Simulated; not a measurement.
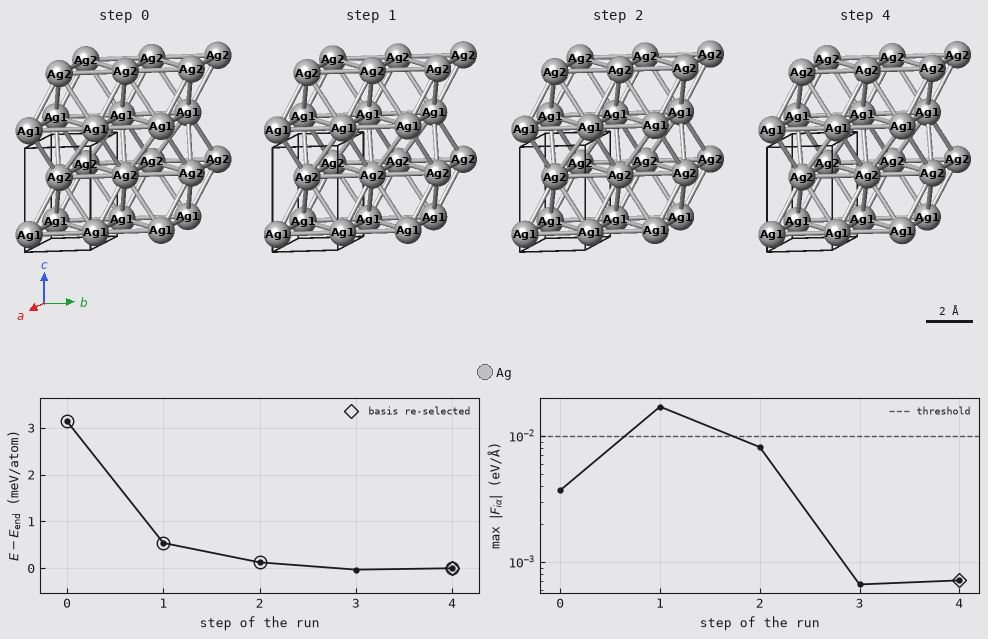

Frames of a relaxation of solid Ag (a generated structure, set up in Cmcm), marked on the history of the run. Style: ball-and-stick. Shown: the cell of the calculation, repeated 2 × 3 × 2 with one cell outlined, slightly off an axis.

Case: Au → Ag on all its sites, cell and atoms relaxed.

Method: DFT PBEsol, scalar-relativistic, plane waves, PAW. (plane-wave cutoff 420 eV; k-point mesh 16 × 16 × 10; occupations gaussian; smearing width 0.1 eV; no spin polarisation; cell and atoms relaxed; force threshold 0.01 eV/Å; at most 60 steps)

Q: Describe the path.

A: The largest moves relative to the cell, 0.021 Å, are those of Ag1 and Ag2. Ag1 goes along [1 −1 0]. The volume changes by −0.4 %, with a = b 2.914 → 2.867 Å (−1.6 %), c 4.661 → 4.693 Å (+0.7 %), γ 122.0° → 120.0°. Among the contacts that change: Ag1–Ag1 2.914 → 2.867 Å, Ag1–Ag1 (another image) 2.824 → 2.867 Å, Ag1–Ag2 2.858 → 2.871 Å. The space group (tolerance 0.01 Å) goes from Cmcm (No. 63) to P6_3/mmc (No. 194). Over 3 accepted moves (4 points after the start) the energy falls by 3.1 meV per atom. The largest force component goes from 0.0037 to 0.00071 eV/Å. The pressure goes from −0.37 to 0.01 GPa. The SCF was repeated once at an unchanged geometry on a basis and grid sized afresh for the cell, which shifted the energy by less than 0.05 meV per atom at most. Energy changes below include the shifts from bases selected anew. From step 0 to 1: volume −0.8 %, energy −2.6 meV per atom. From step 1 to 2: volume +0.8 %, energy −0.4 meV per atom. From step 2 to 4: volume −0.4 %, energy −0.1 meV per atom.

A run of the PBEsol cell relaxation behind this (2 atoms in its input) took 69 s of wall time on one thread of AMD EPYC 7R43 (Zen 3), with a peak memory of 0.6 GiB. The command was `dft run input.yaml --threads 1 --pin off --max-ram 2560MiB --backend cpu --events-out ev --progress --plain --runs-dir out`. The host was shared with other jobs. The program was a development build.
